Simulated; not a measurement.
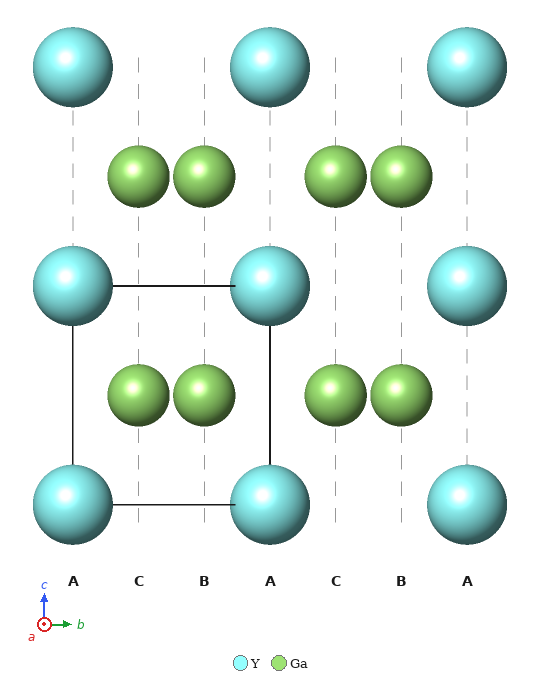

Projection along an edge of the hexagonal mesh, stacking direction c upwards. The dashed lines mark the three columns A (0, 0), B (1/3, 2/3) and C (2/3, 1/3). The sequence starts with the first layer at or above the cell's origin.

System YGa2; source of the atomic positions: coordinates from a relaxation at a target pressure of 3 GPa with the program, DFT PBE, scalar-relativistic, plane waves, PAW.

Read off the stacking sequence over one period.

Y(A) – Ga(B)+Ga(C) (two layers in 4.02 Å).

The run behind this (3 atoms in its input) took 23 s of wall time on one thread (processor not recorded). The program was a development build.
